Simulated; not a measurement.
Geometry relaxation, with input and output: Ir

- system: Ir (P6₃/mmc, 2 atoms in the cell)
- method: DFT r2SCAN, scalar-relativistic, plane waves, PAW, no spin polarisation

The structure was made by swapping elements on the sites of another compound; it need not be a known phase. It belongs to a series of runs on one base structure; here: Rh -> Ir on all its sites, cell and atoms relaxed. Figures and captions count atoms from 1; the log counts them from 0 in places.

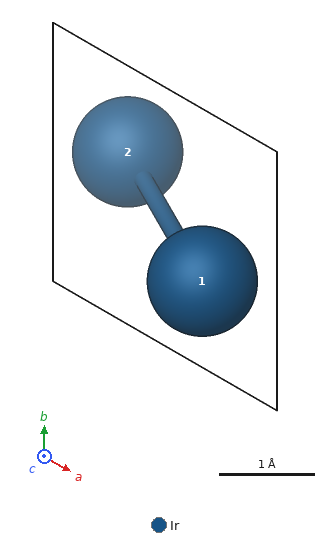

The input geometry (ball-and-stick view of the cell of the calculation, along the c axis; atoms are numbered from 1 in the order of the input).

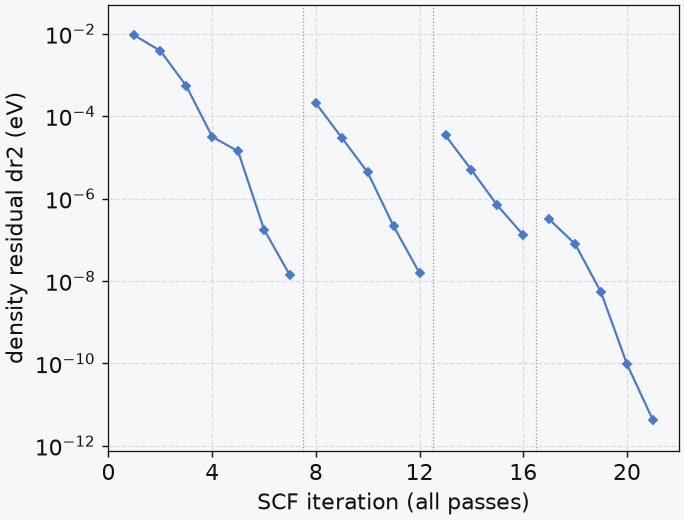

Convergence of the self-consistent field: density residual dr2 against the SCF iteration. The dotted lines part the SCF passes of the relaxation: geometry steps, rejected trials and re-solves on a re-selected basis. The passes take 7, 5, 4 and 5 iterations.

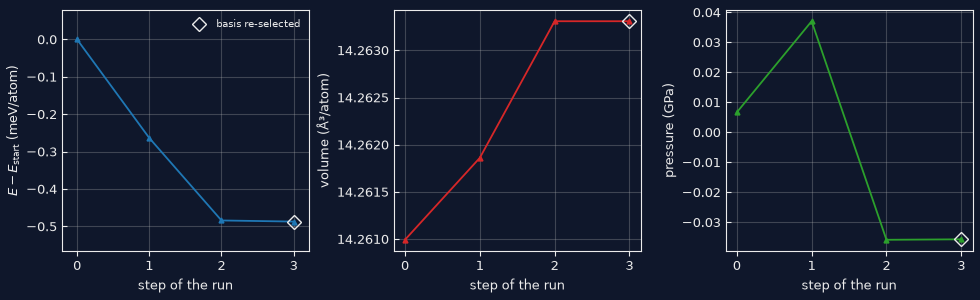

Progress of the relaxation, step by step (the first geometry is step 0 here and step 1 in the log). The atoms keep their places relative to the cell (all moves are under 0.005 Å). Among the contacts that change: Ir1–Ir1 2.723 → 2.729 Å, Ir1–Ir2 2.721 → 2.715 Å. The space group stays P6_3/mmc (No. 194). Over 2 geometry steps the energy falls by 0.5 meV per atom. All forces vanish by symmetry, so only the cell relaxes. Pressure: 0.01 GPa at the start and −0.04 GPa at the end. A last SCF at the same geometry on a re-selected plane-wave basis shifts the energy by next to nothing (0.0 meV per atom). (Atoms are counted from 1 in the order of the input.)

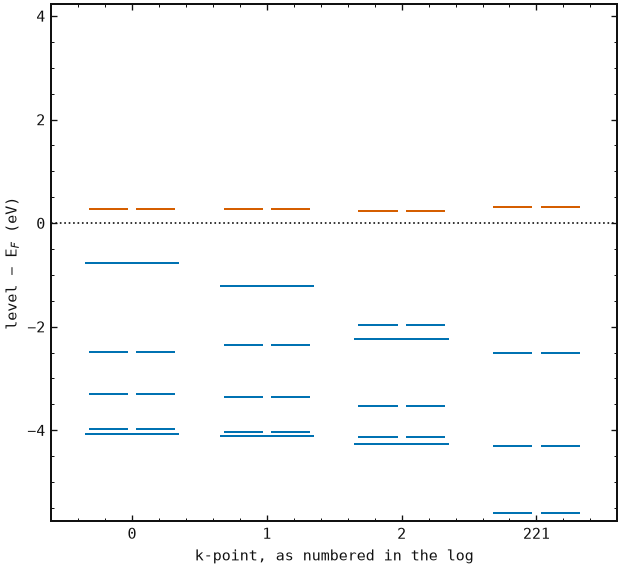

Kohn–Sham levels near the Fermi level (dotted) at the few k-points that the log prints; levels within 0.02 eV of each other stand side by side. The system is metallic on the full mesh.

These pictures come from the run below.

Input file
```yaml
crystal:
  lattice:
    - [2.7232864412, 0.0, 0.0]
    - [-1.3616432206, 2.3584352398, 0.0]
    - [0.0, 0.0, 4.4408142772]
  atoms:
    - { symbol: Ir, position: [0.6666666667, 0.3333333333, 0.75] }
    - { symbol: Ir, position: [0.3333333333, 0.6666666667, 0.25] }
basis:
  ecutwfc: 500
kpoints:
  mp_grid: { grid: [18, 18, 10] }
hamiltonian:
  xc: r2scan
scf:
  occupations: { method: gaussian, width: 0.1 }
output:
  forces: true
  stress: true
  eigenvalues: true
relax:
  adjacent_minimum: "off"
  f_tol: 0.01
  max_steps: 60
  cell: { stress_tol: 0.1 }
```

Command:
```bash
dft run input.yaml --threads 1 --pin off --max-ram 2560MiB --backend cpu --events-out ev --progress --plain --runs-dir out
```

The program's output
```
Engine: dft, aarch64-unknown-linux-gnu
Pseudopotentials: kind: paw
Pseudopotential: Ir, paw, valence charge 17, recommended cutoff 500 eV (meta_gga), Ir.paw
Functional definition: r2SCAN
  parameter k0 = 0.174
  parameter k1 = 0.065
  parameter a1 = 4.9479
  exchange = r2scan_x(k0 = k0, k1 = k1, a1 = a1)
  correlation = r2scan_c
Crystal: 2 atoms, lattice volume = 28.522 Å³
Basis set: ecut = 500 eV, 701 PW (Γ), exchange–correlation on 80×80×144 points (64 copies of the dense FFT grid, shifted against one another)
Bands: 21, of which v1, the nominal top of the filled ones, is band 17 counted from 1 (16 counted from 0)
Symmetry: 24 space group operations
Space group: P63/mmc (ITA 194), of the structure as read, at distance tolerance 3.1e-5 Å
k-points: 222 of 3240
Non-local potential: Ir, projectors of the file, l = 0: 3, l = 1: 2, l = 2: 2, l = 3: 1
PAW form: soft (Blöchl's): semilocal exchange-correlation on the pseudo side does not see the compensation charge
PAW frozen core: Ir, regenerated for the run's functional (the file was generated under x = pbe(κ = 0.804, μ = 0.2195149727645171), c = pbe(β = 0.06672455060314922))
PAW one-centre angular grid: Ir, 590 points (default); XC on 160 Gauss nodes
Initial density: superposition of atomic densities (neutral atoms: chi_scale 0, normalization atom), corrected by the library's trained network
Initial wavefunctions: pseudopotential atomic-orbital guess
Functional: x = r2scan, c = r2scan; τ floored in thin density (d = 2e-4 eV/Å³)
SCF iter   1: F=—  HF=-23897.214347 eV  |F-HF|=—  |Δ(HF+E_count)|=         —  Δρ=1.08e-2  dr2=9.22e-3  dr2_τ=5.89e-2  ethr=1.77e-3  ⟨swp⟩=5.2  Hψ=18634  notcnv=0
preconditioner: auto → none  [metal: Δε(μ)=0.001 eV  Ē_g=8.360 eV  σ=0.100 eV  W_gap=0.01  n_scr=8 (ndim 8)  ℏωp=29.5 eV  f_vac=0.000  D(μ)=1.97/eV (n_scr^D=22)  sad-step TF]
SCF iter   2: F=—  HF=-23897.269815 eV  |F-HF|=—  |Δ(HF+E_count)|=   5.55e-2  Δρ=6.57e-3  dr2=3.89e-3  dr2_τ=5.84e-4  ethr=2.71e-5  ⟨swp⟩=2.0  Hψ=8945  notcnv=0  defer=12
SCF iter   3: F=—  HF=-23897.274534 eV  |F-HF|=—  |Δ(HF+E_count)|=   4.72e-3  Δρ=1.40e-3  dr2=5.47e-4  dr2_τ=8.07e-5  ethr=1.14e-5  ⟨swp⟩=2.2  Hψ=7130  notcnv=0  defer=12
SCF iter   4: F=—  HF=-23897.274512 eV  |F-HF|=—  |Δ(HF+E_count)|=   2.24e-5  Δρ=4.10e-4  dr2=3.20e-5  dr2_τ=3.96e-6  ethr=1.61e-6  ⟨swp⟩=2.0  Hψ=6582  notcnv=0  defer=12
SCF iter   5: F=—  HF=-23897.274617 eV  |F-HF|=—  |Δ(HF+E_count)|=   1.04e-4  Δρ=2.44e-4  dr2=1.41e-5  dr2_τ=1.18e-6  ethr=9.42e-8  ⟨swp⟩=2.0  Hψ=6611  notcnv=0  defer=12
SCF iter   6: F=—  HF=-23897.274643 eV  |F-HF|=—  |Δ(HF+E_count)|=   2.69e-5  Δρ=2.82e-5  dr2=1.78e-7  dr2_τ=7.56e-9  ethr=4.15e-8  ⟨swp⟩=2.1  Hψ=6803  notcnv=0  defer=12
SCF iter   7: F=-23897.274644 eV  HF=-23897.274644 eV  |F-HF|=1.20e-8  |Δ(HF+E_count)|=   3.79e-7  Δρ=7.77e-6  dr2=1.38e-8  dr2_τ=7.80e-10  ethr=2.94e-10  ⟨swp⟩=6.1  Hψ=19740  notcnv=0
SCF 1 converged in 7 iterations: F = -23897.274644 eV  dr2 = 1.38e-8
  greatest PAW one-centre occupation: 1.000 electrons in one spin orbital (limit 2), on the Ir atom at site 1 (counted from 0), in its partial waves of l = 0
relax step   1: F+E_penalty+E_count = -23897.27464386 eV  Δ(F+E_penalty+E_count) = +0.000e0 eV  max|allowed force component| = 7.401e-17 eV/Å  Δτ_max = 0.0000 Å  P = +0.007 GPa  Ω = 28.522 Å³  (7 SCF iters, dr2 threshold 1.00e-7 eV, accepted)
Crystal: 2 atoms, lattice volume = 28.524 Å³
Basis set: ecut = 500 eV, 713 PW (Γ), exchange–correlation on 80×80×144 points (64 copies of the dense FFT grid, shifted against one another)
Initial density: handed on by an earlier stage of this run
Initial wavefunctions: those handed on with the density
iter 1 solved again at ethr=5.81e-7 eV; its pass at ethr=3.10e-3 eV (dr2=1.97e-4 eV) is discarded
SCF iter   1: F=—  HF=-23897.271200 eV  |F-HF|=—  |Δ(HF+E_count)|=         —  Δρ=1.33e-3  dr2=2.07e-4  dr2_τ=6.20e-3  ethr=5.81e-7  ⟨swp⟩=2.3  Hψ=27006  notcnv=0
preconditioner: auto → none  [metal: Δε(μ)=0.015 eV  Ē_g=8.355 eV  σ=0.100 eV  W_gap=0.08  n_scr=8 (ndim 8)  ℏωp=29.5 eV  f_vac=0.000  D(μ)=1.92/eV (n_scr^D=22)]
SCF iter   2: F=—  HF=-23897.275165 eV  |F-HF|=—  |Δ(HF+E_count)|=   3.96e-3  Δρ=6.41e-4  dr2=3.01e-5  dr2_τ=7.98e-6  ethr=5.81e-7  ⟨swp⟩=2.0  Hψ=8481  notcnv=0
SCF iter   3: F=—  HF=-23897.275168 eV  |F-HF|=—  |Δ(HF+E_count)|=   3.26e-6  Δρ=2.80e-4  dr2=4.32e-6  dr2_τ=7.67e-7  ethr=8.86e-8  ⟨swp⟩=2.3  Hψ=7616  notcnv=0
SCF iter   4: F=—  HF=-23897.275171 eV  |F-HF|=—  |Δ(HF+E_count)|=   3.09e-6  Δρ=4.01e-5  dr2=2.13e-7  dr2_τ=1.89e-8  ethr=1.27e-8  ⟨swp⟩=2.0  Hψ=6789  notcnv=0
SCF iter   5: F=-23897.275171 eV  HF=-23897.275171 eV  |F-HF|=7.50e-9  |Δ(HF+E_count)|=   3.46e-8  Δρ=7.80e-6  dr2=1.55e-8  dr2_τ=3.77e-9  ethr=5.88e-10  ⟨swp⟩=4.4  Hψ=16393  notcnv=0
SCF 2 converged in 5 iterations: F = -23897.275171 eV  dr2 = 1.55e-8
relax step   2: F+E_penalty+E_count = -23897.27517123 eV  Δ(F+E_penalty+E_count) = -5.274e-4 eV  max|allowed force component| = 7.864e-17 eV/Å  Δτ_max = 0.0000 Å  P = +0.037 GPa  Ω = 28.524 Å³  energy of the carried Pulay correction = +8.077e-7 eV  (5 SCF iters, dr2 threshold 2.00e-7 eV, accepted)
Crystal: 2 atoms, lattice volume = 28.527 Å³
iter 1 solved again at ethr=7.13e-8 eV; its pass at ethr=3.10e-3 eV (dr2=2.42e-5 eV) is discarded
SCF iter   1: F=—  HF=-23897.274937 eV  |F-HF|=—  |Δ(HF+E_count)|=         —  Δρ=5.28e-4  dr2=3.43e-5  dr2_τ=1.05e-3  ethr=7.13e-8  ⟨swp⟩=3.0  Hψ=25391  notcnv=0
preconditioner: auto → none  [metal: Δε(μ)=0.016 eV  Ē_g=8.349 eV  σ=0.100 eV  W_gap=0.09  n_scr=8 (ndim 8)  ℏωp=29.5 eV  f_vac=0.000  D(μ)=1.94/eV (n_scr^D=22)]
SCF iter   2: F=—  HF=-23897.275611 eV  |F-HF|=—  |Δ(HF+E_count)|=   6.74e-4  Δρ=2.53e-4  dr2=5.00e-6  dr2_τ=1.34e-6  ethr=7.13e-8  ⟨swp⟩=2.0  Hψ=8490  notcnv=0
SCF iter   3: F=—  HF=-23897.275611 eV  |F-HF|=—  |Δ(HF+E_count)|=   4.40e-7  Δρ=1.09e-4  dr2=6.86e-7  dr2_τ=1.27e-7  ethr=1.47e-8  ⟨swp⟩=2.3  Hψ=7694  notcnv=0
SCF iter   4: F=-23897.275612 eV  HF=-23897.275612 eV  |F-HF|=5.52e-8  |Δ(HF+E_count)|=   4.49e-7  Δρ=4.66e-5  dr2=1.31e-7  dr2_τ=1.68e-8  ethr=5.88e-10  ⟨swp⟩=5.0  Hψ=18539  notcnv=0
SCF 3 converged in 4 iterations: F = -23897.275612 eV  dr2 = 1.31e-7
relax step   3: F+E_penalty+E_count = -23897.27561156 eV  Δ(F+E_penalty+E_count) = -4.403e-4 eV  max|allowed force component| = 7.401e-17 eV/Å  Δτ_max = 0.0000 Å  P = -0.036 GPa  Ω = 28.527 Å³  energy of the carried Pulay correction = -2.194e-6 eV  (4 SCF iters, dr2 threshold 2.00e-7 eV, accepted)
Initial wavefunctions: pseudopotential atomic-orbital guess (no wavefunctions were taken with the density)
iter 1 solved again at ethr=8.51e-9 eV; its pass at ethr=3.10e-3 eV (dr2=2.89e-6 eV) is discarded
SCF iter   1: F=—  HF=-23897.275565 eV  |F-HF|=—  |Δ(HF+E_count)|=         —  Δρ=1.99e-4  dr2=3.15e-7  dr2_τ=1.27e-7  ethr=8.51e-9  ⟨swp⟩=3.9  Hψ=33237  notcnv=0
preconditioner: auto → none  [metal: Δε(μ)=0.014 eV  Ē_g=8.349 eV  σ=0.100 eV  W_gap=0.08  n_scr=8 (ndim 8)  ℏωp=29.5 eV  f_vac=0.000  D(μ)=1.94/eV (n_scr^D=22)]
SCF iter   2: F=—  HF=-23897.275604 eV  |F-HF|=—  |Δ(HF+E_count)|=   3.82e-5  Δρ=9.96e-5  dr2=7.90e-8  dr2_τ=8.47e-7  ethr=9.26e-10  ⟨swp⟩=2.0  Hψ=6286  notcnv=0
SCF iter   3: F=—  HF=-23897.275618 eV  |F-HF|=—  |Δ(HF+E_count)|=   1.44e-5  Δρ=6.12e-6  dr2=5.33e-9  dr2_τ=3.43e-9  ethr=2.32e-10  ⟨swp⟩=2.0  Hψ=6680  notcnv=0
SCF iter   4: F=—  HF=-23897.275618 eV  |F-HF|=—  |Δ(HF+E_count)|=   1.83e-8  Δρ=1.28e-6  dr2=9.58e-11  dr2_τ=5.02e-11  ethr=1.57e-11  ⟨swp⟩=2.3  Hψ=7804  notcnv=0
SCF iter   5: F=-23897.275618 eV  HF=-23897.275618 eV  |F-HF|=3.64e-12  |Δ(HF+E_count)|=  7.24e-10  Δρ=2.17e-7  dr2=4.21e-12  dr2_τ=1.97e-12  ethr=1.00e-12  ⟨swp⟩=4.1  Hψ=15266  notcnv=0
SCF 4 converged in 5 iterations: F = -23897.275618 eV  dr2 = 4.21e-12
relax step   4: F+E_penalty+E_count = -23897.27561813 eV  Δ(F+E_penalty+E_count) = -6.572e-6 eV  max|allowed force component| = 7.401e-17 eV/Å  Δτ_max = 0.0000 Å  P = -0.036 GPa  Ω = 28.527 Å³  stress off target by 7.02e-2 GPa  SCF on the basis re-selected at this cell (its energy is not comparable with the rows above)  (5 SCF iters)
basis re-selected at this cell: Δ(F+E_penalty+E_count) = -6.572e-6 eV, ΔP = +0.000 GPa vs the last step (what re-selecting the basis moved, of the pressure what is left beyond the Pulay correction that the steps carried, after the strain that the cell walked since its last selection, with what the two solves' SCF thresholds leave and, on support functions, any second-order correction that the steps lacked; it is no measure of the basis error at this ecutwfc). This SCF's stress stands 7.02e-2 GPa from its target on what of the cell is left free (relax.cell.stress_tol is 1.00e-1 GPa) and its largest allowed force component is 7.40e-17 eV/Å (relax.f_tol is 1.00e-2 eV/Å): within both
SCF converged after 5 iterations
Free energy (F): -23897.275618 eV
Harris-Foulkes:  -23897.275618 eV  (|F-HF|=3.64e-12)
Internal energy: -23897.265938 eV  (E = F + TS)
E sigma→0 (E₀):  -23897.270778 eV
Entropy (-TS):   -0.009680 eV (-4.840 meV/atom)
Fermi energy:    25.461565 eV
--- Per-component energies (eV) ---
  E_band       = -208.370279
  E_kinetic    = 1246.996339
  E_local      = -2152.418433  (includes V_loc(G=0)·N_el)
  E_nonlocal   = 147.908965
  E_hartree    = 827.051098
  E_xc         = -510.792515
  E_vxc        = -667.006208  (∫ρ·V_xc dr)
  E_paw        = -18499.429443  (= ΣΔE_a)
  E_vpaw       = -479.394303  (= ΣTr[D̂ρ^β])
  E_aug_tail   = -0.000024  (compensation charges beyond the density's cutoff)
  E_vtau       = 41.441225  (kinetic-family band-sum trace: ∫τ·v_τ [+ j·A + Jᵃ·Aᵃ] dr)
  E_ewald      = -4955.948137
  E_core_change = -0.633787  (= ΣΔE_core)
  E_smearing   = -0.009680  (= −TS)
  E_closure    = 0.000000  (closes the sum)
  Σ components = -23897.275618   (vs F -23897.275618, Δ=0.00e0)
--- Forces (eV/Å), atoms counted from 1 ---
  atom   1  Ir    -0.00000000    -0.00000000     0.00000000
  atom   2  Ir     0.00000000     0.00000000     0.00000000
  max |Σ_I F_I| component: 0.00e0 eV/Å
--- Stress (GPa, compression-positive) ---
       -0.018398       0.000000       0.000000
        0.000000      -0.018398       0.000000
        0.000000       0.000000      -0.070217
  P = ⅓ Tr σ = -0.0357 GPa (-0.357 kbar)
--- Band table (eV; the first three rows and the last of 222) ---
  k-point 0: bands = ["-69.5797", "-69.5045", "-26.2695", "-25.5385", "-25.5385", "-25.4274", "-25.4166", "-25.4166", "13.8896", "17.0156", "21.3961", "21.4900", "21.4900", "22.1607", "22.1607", "22.9660", "22.9660", "24.6983", "25.7271", "25.7271", "32.8776"]
  k-point 1: bands = ["-69.5779", "-69.5063", "-26.2498", "-25.5355", "-25.5355", "-25.4489", "-25.4196", "-25.4196", "14.0079", "17.0250", "21.3406", "21.4327", "21.4327", "22.0990", "22.0990", "23.1151", "23.1151", "24.2495", "25.7248", "25.7248", "33.4944"]
  k-point 2: bands = ["-69.5726", "-69.5117", "-26.1922", "-25.5269", "-25.5269", "-25.5110", "-25.4283", "-25.4283", "14.3526", "17.0321", "21.1915", "21.3266", "21.3266", "21.9366", "21.9366", "23.2314", "23.4880", "23.4880", "25.6917", "25.6917", "35.0259"]
  k-point 221: bands = ["-69.4898", "-69.4898", "-26.0867", "-26.0867", "-25.9068", "-25.9068", "-25.5790", "-25.5790", "18.9251", "18.9251", "19.8532", "19.8532", "21.1549", "21.1549", "22.9546", "22.9546", "25.7711", "25.7711", "32.8802", "32.8802", "33.6731"]
--- Relaxed structure (3 steps of the walk, 3 accepted, 1 SCFs on fresh bases) ---
  F+E_penalty+E_count = -23897.27561813 eV   max|allowed force component| = 7.401e-17 eV/Å   (the final SCF, on the basis selected at the relaxed cell)
  cell:  # Å, volume = 28.5266 Å³
    - [2.729241808681377, 0.0, 0.0]
    - [-1.3646209043406885, 2.3635927393886615, 0.0]
    - [0.0, 0.0, 4.422171103012235]
  atoms:
    - { symbol: Ir, position: [0.6666666666666666, 0.3333333333333333, 0.7499999999999999] }
    - { symbol: Ir, position: [0.3333333333333333, 0.6666666666666666, 0.25] }
```

Trajectory as extended XYZ (Å, eV, eV/Å), 4 frames, from step=1 to step=4
```
2
Lattice="2.7233 0.0000 0.0000 -1.3616 2.3584 0.0000 0.0000 0.0000 4.4408" Properties=species:S:1:pos:R:3:forces:R:3 step=1 energy=-23897.27464 pressure_GPa=0.01
Ir    1.3616    0.7861    3.3306    0.0000   0.0000   0.0000
Ir    0.0000    1.5723    1.1102    0.0000   0.0000   0.0000
2
Lattice="2.7332 0.0000 0.0000 -1.3666 2.3670 0.0000 0.0000 0.0000 4.4089" Properties=species:S:1:pos:R:3:forces:R:3 step=2 energy=-23897.27517 pressure_GPa=0.04
Ir    1.3666    0.7890    3.3067    0.0000   0.0000   0.0000
Ir    0.0000    1.5780    1.1022    0.0000   0.0000   0.0000
2
Lattice="2.7292 0.0000 0.0000 -1.3646 2.3636 0.0000 0.0000 0.0000 4.4222" Properties=species:S:1:pos:R:3:forces:R:3 step=3 energy=-23897.27561 pressure_GPa=-0.04
Ir    1.3646    0.7879    3.3166    0.0000   0.0000   0.0000
Ir    0.0000    1.5757    1.1055    0.0000   0.0000   0.0000
2
Lattice="2.7292 0.0000 0.0000 -1.3646 2.3636 0.0000 0.0000 0.0000 4.4222" Properties=species:S:1:pos:R:3:forces:R:3 step=4 energy=-23897.27562 pressure_GPa=-0.04
Ir    1.3646    0.7879    3.3166    0.0000   0.0000   0.0000
Ir    0.0000    1.5757    1.1055    0.0000   0.0000   0.0000
```

Key numbers

- outcome: converged
- space group (tolerance 0.01 Å): P6₃/mmc (194)
- electrons treated: 34
- free energy: −23897.2756 eV
- Fermi energy: 25.462 eV
- gap on the k-point mesh: none (metallic)
- pressure: −0.04 GPa
- final volume: 28.53 Å³
- largest force (length of the vector) at the end: under 0.001 eV/Å
- final cell: a = 2.729 Å, b = 2.729 Å, c = 4.422 Å, α = 90.00°, β = 90.00°, γ = 120.00°
- hardware: 1 thread of Arm Neoverse V2, 24 GiB of memory available, shared host
- wall time: 49 s
- peak memory: 0.47 GiB

Spin–orbit coupling is left out, which matters for Ir.
